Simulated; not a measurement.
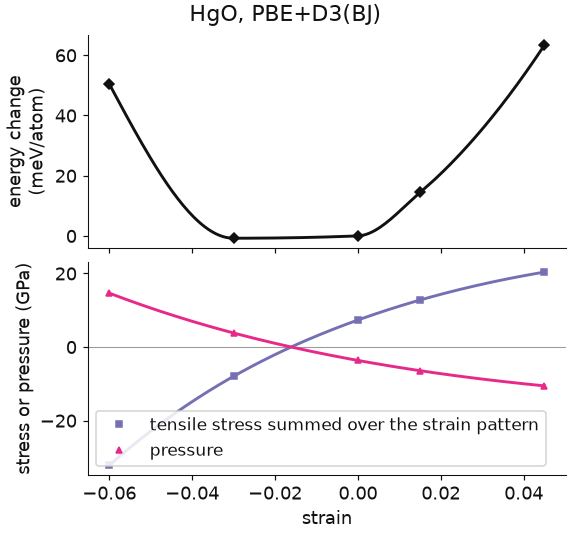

The plot gives the computed energy change, tensile stress summed over the strain pattern and pressure against strain for HgO, space group Fm-3m (No. 225).

Starting cell:
```yaml
crystal:
  lattice:
    - [0.00000, 2.46688, 2.46688]
    - [2.46688, 0.00000, 2.46688]
    - [2.46688, 2.46688, 0.00000]
  atoms:
    - { symbol: Hg, position: [0.00000, 0.00000, 0.00000] }
    - { symbol: O, position: [0.50000, 0.50000, 0.50000] }
```

How it was computed, with an electronic-structure code: homogeneous strain of a crystal along one Voigt pattern with engineering shear, fractional coordinates fixed, by plane-wave density functional theory with PAW datasets, free energies less that of the undisturbed cell, pressure positive in compression; scalar-relativistic. Level: PBE with D3(BJ), no spin polarisation.

wave cutoff 420 eV; k mesh 16×16×16; occupations Gaussian; smearing width 0.15 eV; k shift (0, 0, 0) (mesh steps); start as given; strain pattern (1, 1, 0, 0, 0, 0) (xx yy zz yz xz xy with engineering shear).

Q: Is the given structure stable along this path?

A: No: the energy falls towards negative values, so the start isn't a stationary minimum along this path.

Q: Where is the energy change lowest, and are there other minima?

A: The lowest computed point is at strain −0.030 (−0.78 meV/atom), and no other minimum shows among the points.

Q: How does the tensile stress summed over the strain pattern vary with strain?

A: It rises from −32.1 GPa at strain −0.060 to 20.4 GPa at 0.045, and changes sign near −0.014.

Q: Read off the course of the pressure.

A: It falls from 14.6 GPa at strain −0.060 to −10.6 GPa at 0.045, and changes sign near −0.015.

Caveats: reference crystal is not relaxed.

Run times: 5 of the runs behind this (PBE+D3(BJ) single point; inputs of 2 atoms) needed 2.4 to 6 s of wall time each (median 5.2 s), on one thread (processor not recorded). The program was a development build.
